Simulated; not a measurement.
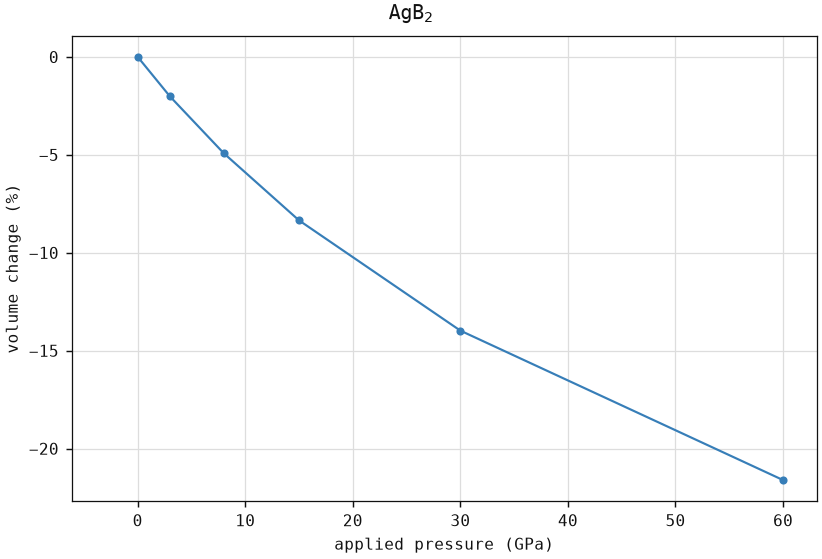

The picture above shows the volume change against applied pressure for AgB₂, space group P6/mmm (No. 191).

Cell as given: a = 3.022 Å, b = 3.022 Å, c = 4.057 Å, α = 90.00°, β = 90.00°, γ = 120.00°; 3 atoms.

Computed with an electronic-structure code: volume, enthalpy and cell of a crystal along a series of hydrostatic pressures at zero temperature, keeping its symmetry; changes are against the given cell; the k mesh follows the cell and the gap; plane waves with PAW datasets, Γ-centred k mesh. Level: PBE, no spin polarisation.

- wave cutoff: 420 eV
- occupations: Gaussian
- k mesh at zero pressure: 18×18×10
- smearing width at zero pressure: 0.1 eV

The point at applied pressure −3 GPa is left out of the plot. What does the calculation give there?

| applied pressure (GPa) | volume change (%) |
| --- | --- |
| −3 | 2.30 |

Timing: 7 timed runs behind this (inputs of 3 atoms) took 28 to 51 s of wall time each (median 32 s), on one thread of Arm Neoverse V1 or Intel Xeon at 2.5 GHz (Skylake/Cascade Lake). The hosts were shared, so the times are rough. The program was a development build.
